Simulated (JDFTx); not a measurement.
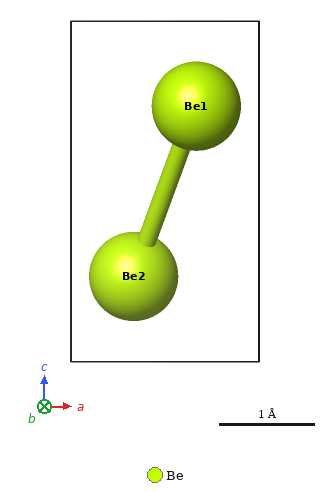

*The input geometry (ball-and-stick view of the cell of the calculation, along the b axis; atoms are numbered from 1 in the order of the input).*

Near neighbours in the crystal (not all of them lie inside the picture): Be has 12 Be at 2.23 to 2.29 Å.

# Geometry relaxation, with input and output: Be (part 1 of 2)

- system: Be (2 atoms in the cell)
- method: Kohn-Sham DFT of a periodic cell, PBE with D2, PseudoDojo-SR-PBE-0.5-standard, no spin polarisation (JDFTx 1.7.0 (patched build))

The structure derives from an entry of the Crystallography Open Database.

**Output**
```
*************** JDFTx 1.7.0 (patched build) ***************

Input parsed successfully to the following command list (including defaults):
[... the input with its defaults ...]

---------- Setting up symmetries ----------

Found 24 point-group symmetries of the bravais lattice
Found 24 space-group symmetries with basis
Applied RMS atom displacement 2.49334e-10 bohrs to make symmetries exact.

---------- Initializing the Grid ----------
R =
[      4.31859      -2.1593            0  ]
[            0      3.74001            0  ]
[            0            0      6.77316  ]
unit cell volume = 109.397
G =
[    1.45492   0.839996         -0  ]
[          0    1.67999          0  ]
[          0         -0    0.92766  ]
Minimum fftbox size, Smin = [  40  40  60  ]
Chosen fftbox size, S = [  40  40  60  ]

---------- Initializing tighter grid for wavefunction operations ----------
R =
[      4.31859      -2.1593            0  ]
[            0      3.74001            0  ]
[            0            0      6.77316  ]
unit cell volume = 109.397
G =
[    1.45492   0.839996         -0  ]
[          0    1.67999          0  ]
[          0         -0    0.92766  ]
Minimum fftbox size, Smin = [  28  28  44  ]
Chosen fftbox size, S = [  28  28  48  ]

---------- Exchange Correlation functional ----------
Initalized PBE GGA exchange.
Initalized PBE GGA correlation.

---------- Setting up pseudopotentials ----------
Width of ionic core gaussian charges (only for fluid interactions / plotting) set to 0

Reading pseudopotential file 'pseudo/Be.upf':
  'Be' pseudopotential, 'PBE' functional
  Generated using ONCVPSP code by D. R. Hamann
  4 valence electrons, 2 orbitals, 4 projectors, 1001 radial grid points, with lMax = 1
    1S    l: 0   occupation:  2.0   eigenvalue: -3.903257
    2S    l: 0   occupation:  2.0   eigenvalue: -0.206153
  Core radius for overlap checks: 1.30 bohrs.

Initialized 1 species with 2 total atoms.

Folded 1 k-points by 13x13x8 to 1352 k-points.

---------- Setting up k-points, bands, fillings ----------
Reduced to 105 k-points under symmetry.
Computing the number of bands and number of electrons
Calculating initial fillings.
nElectrons:   8.000000   nBands: 9   nStates: 105

----- Setting up reduced wavefunction bases (one per k-point) -----
average nbasis = 1525.055 , ideal nbasis = 1525.032

Initializing DFT-D2 calculator:
	Be:  C6:   27.93 Eh-a0^6  R0: 2.661 a0

---------- Setting up ewald sum ----------
Optimum gaussian width for ewald sums = 1.699836 bohr.
Real space sum over 1521 unit cells with max indices [  6  6  4  ]
Reciprocal space sum over 2057 terms with max indices [  5  5  8  ]

---------- Allocating electronic variables ----------
Initializing wave functions:  linear combination of atomic orbitals
Note: number of bands (9) exceeds available atomic orbitals (4)
Be pseudo-atom occupations:   s ( 2 2 )
	FillingsUpdate:  mu: +0.368346005  nElectrons: 8.000000
LCAOMinimize: Iter:   0  F: -27.7663926505165541  |grad|_K:  1.653e-04  alpha:  1.000e+00
	FillingsUpdate:  mu: +0.368360507  nElectrons: 8.000000
LCAOMinimize: Iter:   1  F: -27.7665025789096376  |grad|_K:  2.212e-06  alpha:  9.470e-01  linmin: -5.405e-02  cgtest:  7.337e-01
LCAOMinimize: Encountered beta<0, resetting CG.
	FillingsUpdate:  mu: +0.368360105  nElectrons: 8.000000
LCAOMinimize: Iter:   2  F: -27.7665025989679926  |grad|_K:  2.617e-08  alpha:  9.636e-01  linmin: -4.354e-04  cgtest:  6.193e-03
	FillingsUpdate:  mu: +0.368360109  nElectrons: 8.000000
LCAOMinimize: Iter:   3  F: -27.7665025989710763  |grad|_K:  2.203e-09  alpha:  1.066e+00  linmin:  3.900e-02  cgtest: -9.595e-01
LCAOMinimize: Converged (|Delta F|<1.000000e-06 for 2 iters).

--------- Lattice Minimization ---------

-------- Electronic minimization -----------
Will mix electronic density at each iteration.
	FillingsUpdate:  mu: +0.368360109  nElectrons: 8.000000
	FillingsUpdate:  mu: +0.305446732  nElectrons: 8.000000
SCF: Cycle:  0   F: -27.917851720358534   dF: -1.513e-01   |Residual|: 5.813e-02   |deigs|: 3.929e-01
	FillingsUpdate:  mu: +0.306481658  nElectrons: 8.000000
SCF: Cycle:  1   F: -27.918571437886502   dF: -7.197e-04   |Residual|: 3.695e-02   |deigs|: 1.615e-02
	FillingsUpdate:  mu: +0.309081956  nElectrons: 8.000000
SCF: Cycle:  2   F: -27.918645904390587   dF: -7.447e-05   |Residual|: 7.679e-03   |deigs|: 1.591e-02
	FillingsUpdate:  mu: +0.308682817  nElectrons: 8.000000
SCF: Cycle:  3   F: -27.918649032820348   dF: -3.128e-06   |Residual|: 1.952e-03   |deigs|: 2.502e-03
	FillingsUpdate:  mu: +0.308567255  nElectrons: 8.000000
SCF: Cycle:  4   F: -27.918649375285554   dF: -3.425e-07   |Residual|: 7.844e-04   |deigs|: 9.508e-04
	FillingsUpdate:  mu: +0.308581095  nElectrons: 8.000000
SCF: Cycle:  5   F: -27.918649413010098   dF: -3.772e-08   |Residual|: 2.053e-04   |deigs|: 2.473e-04
	FillingsUpdate:  mu: +0.308582802  nElectrons: 8.000000
SCF: Cycle:  6   F: -27.918649413919933   dF: -9.098e-10   |Residual|: 1.471e-04   |deigs|: 1.633e-04
	FillingsUpdate:  mu: +0.308587367  nElectrons: 8.000000
SCF: Cycle:  7   F: -27.918649415192174   dF: -1.272e-09   |Residual|: 1.900e-05   |deigs|: 5.259e-04
	FillingsUpdate:  mu: +0.308587013  nElectrons: 8.000000
SCF: Cycle:  8   F: -27.918649415204097   dF: -1.192e-11   |Residual|: 9.063e-06   |deigs|: 3.426e-04
	FillingsUpdate:  mu: +0.308586851  nElectrons: 8.000000
SCF: Cycle:  9   F: -27.918649415206854   dF: -2.757e-12   |Residual|: 6.850e-06   |deigs|: 2.623e-04
SCF: Converged (|Delta E|<1.000000e-09 for 2 iters).

Setting wave functions to eigenvectors of Hamiltonian
# Lattice vectors:
R =
[      4.31859      -2.1593            0  ]
[            0      3.74001            0  ]
[            0            0      6.77316  ]
unit cell volume = 109.397

# Strain tensor in Cartesian coordinates:
[            0            0            0  ]
[            0            0            0  ]
[            0            0            0  ]

# Stress tensor in Cartesian coordinates [Eh/a0^3]:
[  0.000174278            0            0  ]
[            0  0.000174278            0  ]
[            0            0  0.000217673  ]

# Ionic positions in lattice coordinates:
ion Be   0.666666666666667   0.333333333333333   0.750000000000000 1
ion Be   0.333333333333333   0.666666666666667   0.250000000000000 1

# Forces in Cartesian coordinates:
force Be  -0.000000000000000   0.000000000000000  -0.000000000000000 1
force Be  -0.000000000000000  -0.000000000000000  -0.000000000000000 1

# Energy components:
   Eewald =      -12.1706701786748681
       EH =        4.2336516047546660
     Eloc =      -14.7527262331734477
      Enl =      -17.7398289431473941
     EvdW =       -0.0091990219871821
      Exc =       -4.8959769041397072
       KE =       17.4161401150165247
-------------------------------------
     Etot =      -27.9186095613514098
       TS =        0.0000398538554430
-------------------------------------
        F =      -27.9186494152068541

LatticeMinimize: Iter:   0  F: -27.918649415206854  |grad|_K:  7.522e-03

#--- Lowdin population analysis ---
# oxidation-state Be +0.747 +0.747

-------- Electronic minimization -----------
Will mix electronic density at each iteration.
	FillingsUpdate:  mu: +0.308586851  nElectrons: 8.000000
	FillingsUpdate:  mu: +0.309539648  nElectrons: 8.000000
SCF: Cycle:  0   F: -27.918704324850779   dF: -4.903e-06   |Residual|: 1.670e-04   |deigs|: 2.619e-04
	FillingsUpdate:  mu: +0.309538009  nElectrons: 8.000000
SCF: Cycle:  1   F: -27.918704395036432   dF: -7.019e-08   |Residual|: 8.882e-05   |deigs|: 7.911e-05
	FillingsUpdate:  mu: +0.309535690  nElectrons: 8.000000
SCF: Cycle:  2   F: -27.918704413501175   dF: -1.846e-08   |Residual|: 7.988e-06   |deigs|: 1.303e-04
	FillingsUpdate:  mu: +0.309535406  nElectrons: 8.000000
SCF: Cycle:  3   F: -27.918704414307680   dF: -8.065e-10   |Residual|: 4.222e-06   |deigs|: 8.756e-05
	FillingsUpdate:  mu: +0.309535103  nElectrons: 8.000000
SCF: Cycle:  4   F: -27.918704414420958   dF: -1.133e-10   |Residual|: 5.190e-07   |deigs|: 6.489e-05
SCF: Converged (|Delta E|<1.000000e-09 for 2 iters).

Setting wave functions to eigenvectors of Hamiltonian
LatticeMinimize: 	Wolfe criterion not satisfied: alpha: 1  (E-E0)/|gdotd0|: -0.972178  gdotd/gdotd0: 0.943981 (taking cubic step)

-------- Electronic minimization -----------
Will mix electronic density at each iteration.
	FillingsUpdate:  mu: +0.309535103  nElectrons: 8.000000
	FillingsUpdate:  mu: +0.311447351  nElectrons: 8.000000
SCF: Cycle:  0   F: -27.918804740212654   dF: -1.986e-05   |Residual|: 3.363e-04   |deigs|: 1.234e-04
	FillingsUpdate:  mu: +0.311443817  nElectrons: 8.000000
SCF: Cycle:  1   F: -27.918804952107951   dF: -2.119e-07   |Residual|: 1.805e-04   |deigs|: 8.027e-05
	FillingsUpdate:  mu: +0.311438869  nElectrons: 8.000000
SCF: Cycle:  2   F: -27.918805000640244   dF: -4.853e-08   |Residual|: 1.153e-05   |deigs|: 5.259e-05
	FillingsUpdate:  mu: +0.311438674  nElectrons: 8.000000
SCF: Cycle:  3   F: -27.918805003636024   dF: -2.996e-09   |Residual|: 7.097e-06   |deigs|: 3.961e-05
	FillingsUpdate:  mu: +0.311438257  nElectrons: 8.000000
SCF: Cycle:  4   F: -27.918805004022570   dF: -3.865e-10   |Residual|: 1.340e-06   |deigs|: 3.619e-05
	FillingsUpdate:  mu: +0.311438186  nElectrons: 8.000000
SCF: Cycle:  5   F: -27.918805004057784   dF: -3.521e-11   |Residual|: 2.713e-07   |deigs|: 4.063e-05
SCF: Converged (|Delta E|<1.000000e-09 for 2 iters).

Setting wave functions to eigenvectors of Hamiltonian
# Lattice vectors:
R =
[       4.3078      -2.1539            0  ]
[            0      3.73066            0  ]
[            0            0      6.75202  ]
unit cell volume = 108.511

# Strain tensor in Cartesian coordinates:
[  -0.00249915            0            0  ]
[            0  -0.00249915            0  ]
[            0            0    -0.003121  ]

# Stress tensor in Cartesian coordinates [Eh/a0^3]:
[  0.000147963            0            0  ]
[            0  0.000147963            0  ]
[            0            0  0.000179873  ]

# Ionic positions in lattice coordinates:
ion Be   0.666666666666667   0.333333333333333   0.750000000000000 1
ion Be   0.333333333333333   0.666666666666667   0.250000000000000 1

# Forces in Cartesian coordinates:
force Be  -0.000000000000000  -0.000000000000000  -0.000000000000000 1
force Be   0.000000000000000   0.000000000000000   0.000000000000000 1

# Energy components:
   Eewald =      -12.2036150410770556
       EH =        4.2246503557476416
     Eloc =      -14.7164855570441464
      Enl =      -17.7413066783557838
     EvdW =       -0.0093070004845621
      Exc =       -4.8993862757441011
       KE =       17.4266853730211047
-------------------------------------
     Etot =      -27.9187648239369004
       TS =        0.0000401801208849
-------------------------------------
        F =      -27.9188050040577842

LatticeMinimize: Iter:   1  F: -27.918805004057784  |grad|_K:  6.261e-03  alpha:  3.000e+00  linmin: -9.999e-01

#--- Lowdin population analysis ---
# oxidation-state Be +0.746 +0.746

-------- Electronic minimization -----------
Will mix electronic density at each iteration.
	FillingsUpdate:  mu: +0.311438186  nElectrons: 8.000000
	FillingsUpdate:  mu: +0.325339794  nElectrons: 8.000000
SCF: Cycle:  0   F: -27.919148263526463   dF: -1.036e-03   |Residual|: 2.509e-03   |deigs|: 1.957e-04
	FillingsUpdate:  mu: +0.325307892  nElectrons: 8.000000
SCF: Cycle:  1   F: -27.919148966738689   dF: -7.032e-07   |Residual|: 1.301e-03   |deigs|: 8.162e-05
	FillingsUpdate:  mu: +0.325270443  nElectrons: 8.000000
SCF: Cycle:  2   F: -27.919149041968456   dF: -7.523e-08   |Residual|: 4.407e-05   |deigs|: 8.784e-05
	FillingsUpdate:  mu: +0.325268971  nElectrons: 8.000000
SCF: Cycle:  3   F: -27.919149048716360   dF: -6.748e-09   |Residual|: 1.998e-05   |deigs|: 2.429e-05
	FillingsUpdate:  mu: +0.325267614  nElectrons: 8.000000
SCF: Cycle:  4   F: -27.919149049684101   dF: -9.677e-10   |Residual|: 9.206e-07   |deigs|: 3.676e-05
	FillingsUpdate:  mu: +0.325267645  nElectrons: 8.000000
SCF: Cycle:  5   F: -27.919149049778486   dF: -9.438e-11   |Residual|: 5.682e-07   |deigs|: 2.423e-05
SCF: Converged (|Delta E|<1.000000e-09 for 2 iters).

Setting wave functions to eigenvectors of Hamiltonian
# Lattice vectors:
R =
[      4.25603     -2.12801            0  ]
[            0      3.68583            0  ]
[            0            0      6.65409  ]
unit cell volume = 104.383

# Strain tensor in Cartesian coordinates:
[   -0.0144872            0            0  ]
[            0   -0.0144872            0  ]
[            0            0   -0.0175793  ]

# Stress tensor in Cartesian coordinates [Eh/a0^3]:
[  1.03683e-05            0            0  ]
[            0  1.03683e-05            0  ]
[            0            0 -1.16979e-05  ]

# Ionic positions in lattice coordinates:
ion Be   0.666666666666667   0.333333333333333   0.750000000000000 1
ion Be   0.333333333333333   0.666666666666667   0.250000000000000 1

# Forces in Cartesian coordinates:
force Be  -0.000000000000000  -0.000000000000000  -0.000000000000000 1
force Be  -0.000000000000000  -0.000000000000000  -0.000000000000000 1

# Energy components:
   Eewald =      -12.3620830982224721
       EH =        4.1815503837169157
     Eloc =      -14.5424254008175620
      Enl =      -17.7486220512967883
     EvdW =       -0.0098480964693284
      Exc =       -4.9158146780768348
       KE =       17.4781353935138242
-------------------------------------
     Etot =      -27.9191075476522386
       TS =        0.0000415021262473
-------------------------------------
        F =      -27.9191490497784862

LatticeMinimize: Iter:   2  F: -27.919149049778486  |grad|_K:  4.094e-04  alpha:  1.000e+00  linmin: -1.898e-01

#--- Lowdin population analysis ---
# oxidation-state Be +0.742 +0.742
```

The command was `jdftx -c 1 -i Be.in -o Be.out`.
